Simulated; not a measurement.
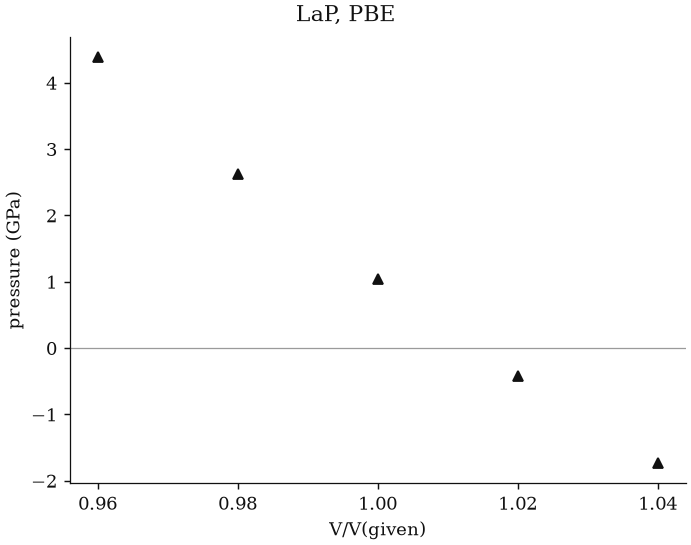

How it was computed, with an electronic-structure code: periodic Kohn-Sham DFT of a crystal at fixed atoms, scaled to the stated factor times the given cell; pressure positive in compression. Level: PBE.

- method: frozen-core PAW
- relativity: scalar
- k mesh: 10×10×10
- occupations: Fermi–Dirac
- smearing width: 0.03 eV
- wave cutoff: 420 eV
- PAW set: soft_2

Cell as given: a = 4.260 Å, b = 4.260 Å, c = 4.260 Å, α = 60.00°, β = 60.00°, γ = 60.00°; 2 atoms.

**Figure.** Pressure against V/V(given) for LaP, space group Fm-3m (No. 225).

V(given) is 27.34 Å³/atom.

The pressure falls from 4.382 GPa at V/V(given) 0.96 to −1.733 GPa at 1.04, and changes sign near 1.01. The volume at zero pressure from a fit of the pressures is 27.7 Å³/atom. The bulk modulus from that fit is 72.2 GPa.

Keep in mind: no spin-orbit coupling on heavy atoms.

Run times: 5 timed runs behind this (inputs of 2 atoms) took 4.1 to 13 s of wall time each (median 4.1 s), on one thread of Arm Neoverse V1. The hosts were shared, so the times are rough. The program was a development build.
